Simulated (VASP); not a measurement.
# Run report: ZrC, efg calculation

The run: efg calculation of ZrC (Fm-3m, 2 atoms in the cell). Method and program: Kohn-Sham DFT of a periodic cell, PBE, VASP PAW PBE potentials, recommended, no spin polarisation (VASP 6.6.1).

The structure derives from an entry of the Crystallography Open Database. It belongs to a series of runs on one base structure; here: volume scaled by 1.04, PAW files.

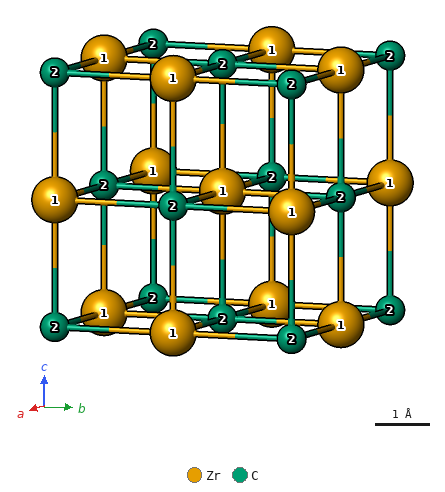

**Figure 1.** The input geometry (ball-and-stick view of the cell 4 times as large as that of the calculation, set on its symmetry axes, seen slightly off an axis; atoms are numbered from 1 in the order of the input). An atom can appear more than once, as a periodic image. Near neighbours in the periodic cell (some may lie outside the picture): Zr has 6 C at 2.38 Å; C has 6 Zr at 2.38 Å.

## INCAR
```
PREC     = Accurate       # precision mode
ENCUT    = 520            # plane-wave cutoff, eV
EDIFF    = 1E-8           # SCF threshold, eV
ISMEAR   = -1             # smearing method
SIGMA    = 0.05           # smearing width, eV
LREAL    = False          # projectors in reciprocal space
LASPH    = True           # aspherical terms in the spheres
NELM     = 100            # most SCF steps
ALGO     = Normal         # electronic algorithm
ISIF     = 2              # what is computed and relaxed
LWAVE    = False          # write WAVECAR
LCHARG   = False          # write CHGCAR
GGA      = PE             # functional
LEFG     = True         
NBANDS   = 15             # bands
```

## KPOINTS
```
regular mesh
0
Gamma
  15 15 15
```

## POSCAR
```
ZrC
1.0
    0.0000000000      2.3811373624      2.3811373624
    2.3811373624      0.0000000000      2.3811373624
    2.3811373624      2.3811373624      0.0000000000
Zr C
1 1
Direct
    0.5000000000      0.5000000000      0.5000000000
    0.0000000000      0.0000000000      0.0000000000
```

Hardware: 1 thread of Intel Xeon (Granite Rapids), 128 GiB of memory available, shared host.

Launched with:
```bash
cat potpaw_PBE.64/Zr_sv/POTCAR potpaw_PBE.64/C/POTCAR > POTCAR
mpirun -np 1 vasp_std > vasp.out
```

## OSZICAR
```
N       E                     dE             d eps       ncg     rms          rms(c)
DAV:   1     0.996538966886E+02    0.99654E+02   -0.85736E+03  3600   0.107E+03
DAV:   2    -0.167937464859E+02   -0.11645E+03   -0.10915E+03  4608   0.288E+02
DAV:   3    -0.228177198389E+02   -0.60240E+01   -0.59848E+01  5916   0.545E+01
DAV:   4    -0.229677983834E+02   -0.15008E+00   -0.15001E+00  4440   0.601E+00
DAV:   5    -0.229694386212E+02   -0.16402E-02   -0.16400E-02  4699   0.571E-01    0.189E+01
DAV:   6    -0.195936605738E+02    0.33758E+01   -0.65648E+00  4186   0.226E+01    0.645E+00
DAV:   7    -0.194634925692E+02    0.13017E+00   -0.64685E-01  4128   0.604E+00    0.565E+00
DAV:   8    -0.194895356768E+02   -0.26043E-01   -0.39627E-01  4259   0.489E+00    0.515E+00
DAV:   9    -0.194459070854E+02    0.43629E-01   -0.73690E-02  3964   0.199E+00    0.101E+00
DAV:  10    -0.194443544445E+02    0.15526E-02   -0.67754E-03  4685   0.668E-01    0.403E-02
DAV:  11    -0.194443548061E+02   -0.36157E-06   -0.15331E-04  4237   0.110E-01    0.550E-02
DAV:  12    -0.194443486668E+02    0.61393E-05   -0.66655E-06  4567   0.201E-02    0.180E-02
DAV:  13    -0.194443470015E+02    0.16653E-05   -0.27374E-06  4525   0.104E-02    0.446E-03
DAV:  14    -0.194443469413E+02    0.60200E-07   -0.12124E-07  4113   0.214E-03    0.152E-03
DAV:  15    -0.194443469563E+02   -0.14985E-07   -0.61721E-09  3109   0.693E-04    0.915E-04
DAV:  16    -0.194443469281E+02    0.28193E-07   -0.66695E-09  2388   0.711E-04    0.180E-04
DAV:  17    -0.194443469297E+02   -0.15707E-08   -0.50595E-10  2220   0.215E-04
   1 F= -.19444347E+02 E0= -.19442966E+02  d E =-.276230E-02
```

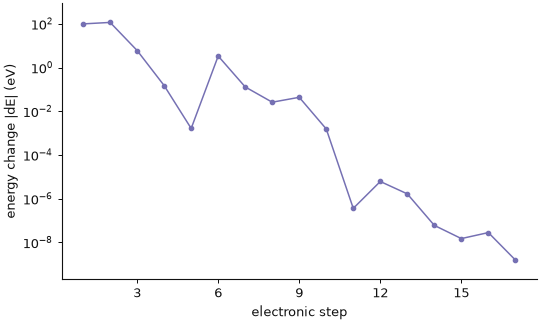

**Figure 2.** Convergence of the self-consistent field: energy change |dE| against the electronic step. It takes 17 electronic steps. The density is held fixed in the first few steps, and dE rises again when its update begins.

## Parts of OUTCAR
```
PREC = Accurate
   ENCUT = 520
   EDIFF = 1E-8
   ISMEAR = -1
   LREAL = False
   LASPH = True
   NELM = 100
   ISIF = 2
   GGA = PE

 ion  position               nearest neighbor table
   1  0.500  0.500  0.500-   2 2.38   2 2.38   2 2.38   2 2.38   2 2.38   2 2.38
   2  0.000  0.000  0.000-   1 2.38   1 2.38   1 2.38   1 2.38   1 2.38   1 2.38

  LATTYP: Found a face centered cubic cell.
 ALAT       =     4.7622747248

  Lattice vectors:

 A1 = (   0.0000000000,   2.3811373624,   2.3811373624)
 A2 = (   2.3811373624,   0.0000000000,   2.3811373624)
 A3 = (   2.3811373624,   2.3811373624,   0.0000000000)

Analysis of symmetry for initial positions (statically):
=====================================================================
 Subroutine PRICEL returns:
 Original cell was already a primitive cell.

 Routine SETGRP: Setting up the symmetry group for a
 face centered cubic supercell.

 Subroutine GETGRP returns: Found 48 space group operations
 (whereof 48 operations were pure point group operations)
 out of a pool of 48 trial point group operations.

The static configuration has the point symmetry O_h .

Analysis of symmetry for dynamics (positions and initial velocities):
=====================================================================
 Subroutine PRICEL returns:
 Original cell was already a primitive cell.

 Routine SETGRP: Setting up the symmetry group for a
 face centered cubic supercell.

 Subroutine GETGRP returns: Found 48 space group operations
 (whereof 48 operations were pure point group operations)
 out of a pool of 48 trial point group operations.

The dynamic configuration has the point symmetry O_h .

 Subroutine INISYM returns: Found 48 space group operations
 (whereof 48 operations are pure point group operations),
 and found     1 'primitive' translations

----------------------------------------------------------------------------------------

                                     Primitive cell

  volume of cell :      27.0012

  direct lattice vectors                    reciprocal lattice vectors
     0.000000000  2.381137362  2.381137362    -0.209983686  0.209983686  0.209983686
     2.381137362  0.000000000  2.381137362     0.209983686 -0.209983686  0.209983686
     2.381137362  2.381137362  0.000000000     0.209983686  0.209983686 -0.209983686

  length of vectors
     3.367436752  3.367436752  3.367436752     0.363702413  0.363702413  0.363702413

  position of ions in fractional coordinates (direct lattice)
     0.500000000  0.500000000  0.500000000
     0.000000000  0.000000000  0.000000000

  ion indices of the primitive-cell ions
   primitive index   ion index
                 1           1
                 2           2

----------------------------------------------------------------------------------------

 KPOINTS: regular mesh

Automatic generation of k-mesh.
 Grid dimensions read from file:
 generate k-points for:   15   15   15

 Generating k-lattice:

  Cartesian coordinates                     Fractional coordinates (reciprocal lattice)
    -0.013998912  0.013998912  0.013998912     0.066666667  0.000000000  0.000000000
     0.013998912 -0.013998912  0.013998912     0.000000000  0.066666667  0.000000000
     0.013998912  0.013998912 -0.013998912     0.000000000  0.000000000  0.066666667

  Length of vectors
     0.024246828  0.024246828  0.024246828

  Shift w.r.t. Gamma in fractional coordinates (k-lattice)
     0.000000000  0.000000000  0.000000000

 Subroutine IBZKPT returns following result:
 ===========================================

 Found    120 irreducible k-points:

 Following reciprocal coordinates:
            Coordinates               Weight
  0.000000  0.000000  0.000000      1.000000
  0.066667  0.000000  0.000000      8.000000
  0.133333  0.000000  0.000000      8.000000
  0.200000  0.000000  0.000000      8.000000
  0.266667  0.000000  0.000000      8.000000
  0.333333  0.000000  0.000000      8.000000
  0.400000  0.000000  0.000000      8.000000
  0.466667  0.000000  0.000000      8.000000
  0.066667  0.066667  0.000000      6.000000
  0.133333  0.066667  0.000000     24.000000
  0.200000  0.066667  0.000000     24.000000
  0.266667  0.066667  0.000000     24.000000
  0.333333  0.066667  0.000000     24.000000
  0.400000  0.066667  0.000000     24.000000
  0.466667  0.066667  0.000000     24.000000
 -0.466667  0.066667  0.000000     24.000000
 -0.400000  0.066667  0.000000     24.000000
 -0.333333  0.066667  0.000000     24.000000
 -0.266667  0.066667  0.000000     24.000000
 -0.200000  0.066667  0.000000     24.000000
 -0.133333  0.066667  0.000000     24.000000
 -0.066667  0.066667  0.000000     12.000000
  0.133333  0.133333  0.000000      6.000000
  0.200000  0.133333  0.000000     24.000000
 [... further k-points ...]
   k-points           NKPTS =    120   k-points in BZ     NKDIM =    120   number of bands    NBANDS=     15
   number of dos      NEDOS =    301   number of ions     NIONS =      2
   total plane-waves  NPLWV =  21952
   dimension x,y,z NGX =    28 NGY =   28 NGZ =   28
   dimension x,y,z NGXF=    56 NGYF=   56 NGZF=   56
   ions per type =               1   1
   NGX,Y,Z   is equivalent  to a cutoff of  13.82, 13.82, 13.82 a.u.
   NGXF,Y,Z  is equivalent  to a cutoff of  27.65, 27.65, 27.65 a.u.
 SYSTEM =  unknown system
   PREC   = accura    normal or accurate (medium, high low for compatibility)
   ISTART =      0    job   : 0-new  1-cont  2-samecut
   ICHARG =      2    charge: 1-file 2-atom 10-const
   ISPIN  =      1    spin polarized calculation?
   LNONCOLLINEAR =      F non collinear calculations
   LSORBIT =      F    spin-orbit coupling
   LASPH  =      T    aspherical Exc in radial PAW
   ENCUT  =  520.0 eV  38.22 Ry    6.18 a.u.   6.26  6.26  6.26*2*pi/ulx,y,z
   NELM   =    100;   NELMIN=  2; NELMDL= -5     # of ELM steps
   EDIFF  = 0.1E-07   stopping-criterion for ELM
   LREAL  =      F    real-space projection
   EDIFFG = 0.1E-06   stopping-criterion for IOM
   NSW    =      0    number of steps for IOM
   IBRION =     -1    ionic relax: 0-MD 1-quasi-New 2-CG
   NFREE  =      0    steps in history (QN), initial steepest desc. (CG)
   ISIF   =      2    stress and relaxation
   ISYM   =      2    0-nonsym 1-usesym 2-fastsym
   POTIM  = 0.5000    time-step for ionic-motion
   TEBEG  =    0.0;   TEEND  =   0.0 temperature during run
   PSTRESS=    0.0 pullay stress
   NELECT =      16.0000    total number of electrons
   NUPDOWN=      -1.0000    fix difference up-down
   EMIN   =  10.00;   EMAX   =-10.00  energy-range for DOS
   EFERMI =   0.00;   METHOD = LEGACY
   ISMEAR =    -1;   SIGMA  =   0.05  broadening in eV -4-tet -1-fermi 0-gaus
   EFERMI_NEDOS =   21; number of points for ismear=-14 and -15
   IALGO  =     38    algorithm
   IMIX   =      4    mixing-type and parameters
     AMIX     =   0.40;   BMIX     =  1.00
     AMIX_MAG =   1.60;   BMIX_MAG =  1.00
  volume/ion in A,a.u.               =      13.50        91.11
  Fermi-wavevector in a.u.,A,eV,Ry     =   1.375056  2.598479 25.725609  1.890779
  Thomas-Fermi vector in A             =   2.500426
   LORBIT       =      0    0 simple, 1 ext, 2 COOP (PROOUT), +10 PAW based schemes
   GGA     = PE    functional components
   LHFCALC =     F    Hartree Fock is set to
   AEXX    =    0.0000 exact exchange contribution
   IVDW    =     0    specifies the selected vdW correction
   LEPSILON=     F    determine dielectric tensor
   LRPA    =     F    only Hartree local field effects (RPA)
 non-spin polarized calculation
  energy-cutoff  :      520.00
  volume of cell :       27.00
 maximum number of plane-waves:       745
 NGX is ok and might be reduce to    28
   NGX = 13   NGY = 13   NGZ = 13

 number of electron      16.0000000 magnetization

 Free energy of the ion-electron system (eV)
  ---------------------------------------------------
  ext. energy  EPLUGINS =         0.00000000
  ---------------------------------------------------
  free energy    TOTEN  =       -19.44434693 eV

  energy without entropy =      -19.44158463  energy(sigma->0) =      -19.44296578

 E-fermi :   9.1566     XC(G=0): -11.9407     alpha+bet :-17.4548

 val. band max:        9.0868547374   @ k =  -0.0667   0.0667   0.0000
 cond. band min:       9.1624654450   @ k =   0.3333   0.2667   0.0000
 fundamental gap:      0.0756107075
 Fermi energy:         9.1565759846

 k-point     1 :       0.0000    0.0000    0.0000
  band No.  band energies     occupation
      1     -39.0912      2.00000
      2     -16.8247      2.00000
      3     -16.8247      2.00000
      4     -16.8247      2.00000
      5      -1.9983      2.00000
      6      10.0922      0.00000
      7      10.0922      0.00000
      8      10.0922      0.00000
      9      10.2457      0.00000
     10      10.2457      0.00000
     11      10.2457      0.00000
     12      11.8662      0.00000
     13      11.8662      0.00000
     14      16.0346      0.00000
     15      19.5567      0.00000

 k-point     2 :       0.0667    0.0000    0.0000
  band No.  band energies     occupation
      1     -39.0875      2.00000
      2     -16.8589      2.00000
      3     -16.8278      2.00000
      4     -16.8278      2.00000
      5      -1.9035      2.00000
      6       9.3117      0.08598
      7       9.5178      0.00146
      8       9.5178      0.00146
      9      10.4654      0.00000
     10      10.4654      0.00000
     11      10.7940      0.00000
     12      12.4200      0.00000
     13      12.4200      0.00000
     14      16.2584      0.00000
     15      19.8192      0.00000

 k-point     3 :       0.1333    0.0000    0.0000
  band No.  band energies     occupation
      1     -39.0773      2.00000
      2     -16.9542      2.00000
      3     -16.8365      2.00000
      4     -16.8365      2.00000
      5      -1.6295      2.00000
      6       8.3106      2.00000
      7       8.7147      1.99971
      8       8.7147      1.99971
      9      10.7700      0.00000
     10      10.7700      0.00000
     11      11.2124      0.00000
     12      13.5036      0.00000
     13      13.5036      0.00000
     14      16.8262      0.00000
     15      20.5275      0.00000

 k-point     4 :       0.2000    0.0000    0.0000
  band No.  band energies     occupation
      1     -39.0621      2.00000
      2     -17.0914      2.00000
      3     -16.8492      2.00000
      4     -16.8492      2.00000
      5      -1.2052      2.00000
      6       7.2640      2.00000
      7       7.9709      2.00000
      8       7.9709      2.00000
      9      11.2199      0.00000
     10      11.2199      0.00000
     11      11.5628      0.00000
     12      14.7285      0.00000
     13      14.7285      0.00000
     14      17.4872      0.00000
     15      21.4211      0.00000

 k-point     5 :       0.2667    0.0000    0.0000
  band No.  band energies     occupation
      1     -39.0446      2.00000
      2     -17.2447      2.00000
      3     -16.8637      2.00000
      4     -16.8637      2.00000
      5      -0.6741      2.00000
      6       6.2512      2.00000
      7       7.3488      2.00000
      8       7.3488      2.00000
      9      11.7957      0.00000
     10      11.7957      0.00000
     11      11.9755      0.00000
     12      15.9748      0.00000
     13      15.9748      0.00000
     14      17.8785      0.00000
     15      22.0927      0.00000

 [... the levels of 18 k-points are left out ...]

 k-point    24 :       0.2000    0.1333    0.0000
  band No.  band energies     occupation
      1     -39.0614      2.00000
      2     -17.0331      2.00000
      3     -16.8859      2.00000
      4     -16.8780      2.00000
      5      -1.2641      2.00000
      6       6.9176      2.00000
      7       8.5115      2.00000
      8       8.7479      1.99944
      9       9.7501      0.00001
     10      11.9998      0.00000
     11      12.3971      0.00000
     12      12.9865      0.00000
     13      14.7481      0.00000
     14      18.1378      0.00000
     15      21.5900      0.00000

 [... further k-points ...]

------------------------ aborting loop because EDIFF is reached ----------------------------------------

  FORCE on cell =-STRESS in cart. coord.  units (eV):
  Direction    XX          YY          ZZ          XY          YZ          ZX
  --------------------------------------------------------------------------------------
  -------------------------------------------------------------------------------------
  Total       -1.1510253     -1.1510253     -1.1510253     -0.0000000      0.0000000     -0.0000000
  in kB      -68.2986481    -68.2986481    -68.2986481     -0.0000000      0.0000000     -0.0000000
  external PRESSURE =     -68.2986481 kB  Pullay stress =       0.0000000 kB

 VOLUME and BASIS-vectors are now :
 -----------------------------------------------------------------------------
  energy-cutoff  :      520.00
  volume of cell :       27.00
      direct lattice vectors                 reciprocal lattice vectors
     0.000000000  2.381137362  2.381137362    -0.209983686  0.209983686  0.209983686
     2.381137362  0.000000000  2.381137362     0.209983686 -0.209983686  0.209983686
     2.381137362  2.381137362  0.000000000     0.209983686  0.209983686 -0.209983686

 POSITION                                       TOTAL-FORCE (eV/Angst)
 -----------------------------------------------------------------------------------
      2.38114      2.38114      2.38114        -0.000000      0.000000      0.000000
      0.00000      0.00000      0.00000         0.000000     -0.000000     -0.000000
 -----------------------------------------------------------------------------------
    total drift:                                0.000000      0.000000      0.000000

  FREE ENERGIE OF THE ION-ELECTRON SYSTEM (eV)
  ---------------------------------------------------
  free  energy   TOTEN  =       -19.4443469297 eV

  energy  without entropy=      -19.4415846268  energy(sigma->0) =      -19.44296578

 Electric field gradients (V/A^2)
---------------------------------------------------------------------
 ion       V_xx      V_yy      V_zz      V_xy      V_xz      V_yz
---------------------------------------------------------------------
   1      -0.000    -0.000     0.000    -0.000    -0.000    -0.000
   2      -0.000     0.000    -0.000    -0.000    -0.000    -0.000
---------------------------------------------------------------------

 Electric field gradients after diagonalization (V/A^2)
 (convention: |V_zz| > |V_xx| > |V_yy|)
----------------------------------------------------------------------
 ion       V_xx      V_yy      V_zz     asymmetry (V_yy - V_xx)/ V_zz
----------------------------------------------------------------------
   1       0.000     0.000    -0.000       0.000
   2       0.000     0.000    -0.000       0.000
----------------------------------------------------------------------

           NMR quadrupolar parameters

 Cq : quadrupolar parameter    Cq=e*Q*V_zz/h
 eta: asymmetry parameters     (V_yy - V_xx)/ V_zz
 Q  : nuclear electric quadrupole moment in mb (millibarn)
----------------------------------------------------------------------
 ion       Cq(MHz)       eta       Q (mb)
----------------------------------------------------------------------
   1      -0.000       0.000       1.000
   2      -0.000       0.000       1.000
----------------------------------------------------------------------
```

## CONTCAR
```
ZrC
   1.00000000000000
     0.0000000000000000    2.3811373624000001    2.3811373624000001
     2.3811373624000001    0.0000000000000000    2.3811373624000001
     2.3811373624000001    2.3811373624000001    0.0000000000000000
  Zr              C
     1     1
Direct
     0.5000000000000000    0.5000000000000000    0.5000000000000000
     0.0000000000000000    0.0000000000000000    0.0000000000000000

  0.00000000E+00  0.00000000E+00  0.00000000E+00
  0.00000000E+00  0.00000000E+00  0.00000000E+00
```

## Summary

```json
{"quantity": "outcome", "value": "converged"}
{"quantity": "space group (tolerance 0.01 Å)", "value": "Fm-3m (225)"}
{"quantity": "electrons treated", "value": "16"}
{"quantity": "free energy", "value": "−19.4443 eV"}
{"quantity": "gap on the k-point mesh", "value": "none (metallic)"}
{"quantity": "pressure", "value": "−6.83 GPa"}
{"quantity": "largest force (length of the vector)", "value": "under 0.001 eV/Å"}
{"quantity": "wall time", "value": "29 s"}
{"quantity": "peak memory", "value": "0.19 GiB"}
```

## Remarks

The cell is under a tension of 6.8 GPa at this level, so it is not at its volume of zero pressure.
